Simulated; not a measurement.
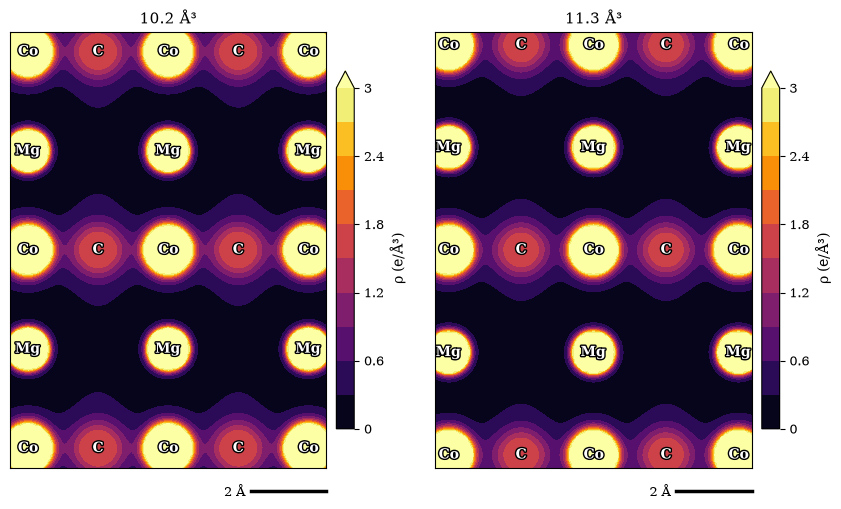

MgCo3C. The valence pseudo-density of cells scaled evenly to different volumes (given per atom above each panel), on the (011) plane of each (indices in the axes of the cell below), at one length scale and on one colour scale.

A structure from a database of computed crystals, not necessarily the ambient phase; spin-polarised.

Theory: Kohn-Sham DFT of a periodic cell, PBE, built-in PAW.

The density is the valence pseudo-density of a PAW calculation; it isn't the true density close to the nuclei.

The largest cell:

```
CELL_PARAMETERS angstrom
3.83618 0.00000 0.00000
0.00000 3.83618 0.00000
0.00000 0.00000 3.83618
ATOMIC_POSITIONS crystal
Co 0.50000 0.50000 0.00000
Co 0.50000 0.00000 0.50000
Co 0.00000 0.50000 0.50000
Mg 0.00000 0.00000 0.00000
C 0.50000 0.50000 0.50000
```

| volume (Å³/atom) | Co–C contact in the plane (Å) | ρ at its midpoint (e/Å³) | pressure (GPa) | largest moment (μB) | 
| --- | --- | --- | --- | --- |
| 10.23 | 1.856 | 0.931 | 10.6 | 0.37 | 
| 10.86 | 1.894 | ? | ? | ? | 
| 11.29 | 1.918 | 0.830 | −9.0 | 0.41 | 

### Estimate the missing row, and compare with the calculation.

Over the known rows ln ρ falls by 1.85 per Å of Co–C distance (the line through the two), which gives 0.868 e/Å³ at 1.894 Å; the calculation gives 0.853 e/Å³. For the pressure, a straight line in volume between the neighbouring rows gives −1.0 GPa; the calculation gives −2.4, lower because pressure rises ever faster on compression. For the largest moment, a straight line in volume between the neighbouring rows gives 0.39 μB; the calculation gives 0.39.

Timing: 3 timed runs behind this (PBE single point; inputs of 5 atoms) took 6.1 to 7.5 s of wall time each, on 2 threads of Arm Neoverse V2. Launch command: `dft run input.yaml --threads 2 --pin off --max-ram 5120MiB --backend cpu --events-out ev --progress --plain --runs-dir out`. The hosts were shared, so the times are rough. The program was a development build.
